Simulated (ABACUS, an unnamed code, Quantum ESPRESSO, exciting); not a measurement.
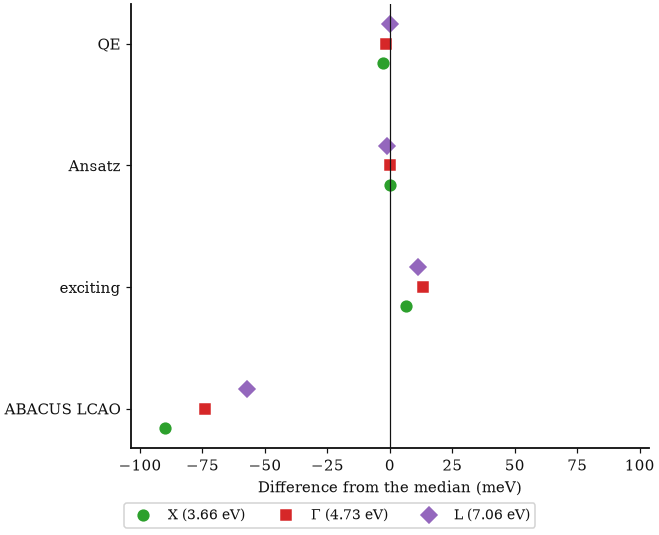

Lowest conduction level at each named k point, counted from the valence-band top at Γ, for rocksalt CaO, space group Fm-3m, 2 atoms in the primitive cell; cubic a = 4.807 Å. Four programs ran PBE (no spin polarisation, no spin-orbit coupling) on the same cell and 10×10×10 k mesh. The plot shows each result less the median of the plane-wave and all-electron runs, which the legend gives.

What spread should one expect between these programs?

The plane-wave and all-electron programs (unnamed code, exciting and Quantum ESPRESSO) agree within 16 meV at these points. ABACUS LCAO departs by up to −90 meV (at X).

```
         program          kind  valence electrons  X (eV)  Γ (eV)  L (eV)
     ABACUS LCAO   local basis                 16   3.566   4.654   7.000
        exciting  all-electron                  –   3.662   4.741   7.068
         unnamed   plane waves                 16   3.655   4.728   7.056
Quantum ESPRESSO   plane waves                 16   3.653   4.726   7.057
```

Settings. PseudoDojo NC SR 0.4.1 PBE standard, DZP LCAO (the cutoffs set its grid) basis, Fermi-Dirac smearing of 0.05 eV (ABACUS 3.10.1). all-electron LAPW+lo, shipped species files, valence relativity iora*, Gaussian smearing of 0.011 eV (exciting sodium). Unnamed-code PAW, 420 eV cutoff, Fermi-Dirac smearing of 0.05 eV (unnamed code). SSSP 1.3 efficiency PBE, 748 eV cutoff, Fermi-Dirac smearing of 0.05 eV (Quantum ESPRESSO 7.5).

LDA, GGA and most meta-GGA functionals understate gaps. The cell is a database's computed one. ABACUS LCAO: the atomic orbitals were generated for these runs and aren't a published set. ABACUS LCAO: the basis of atomic orbitals isn't converged, which shifts gaps and empty levels.

Wall-clock times with 2 atoms in the input: PBE single point in the unnamed code, 0.99 s on one thread. The hosts were shared, and the unnamed code was a development build.
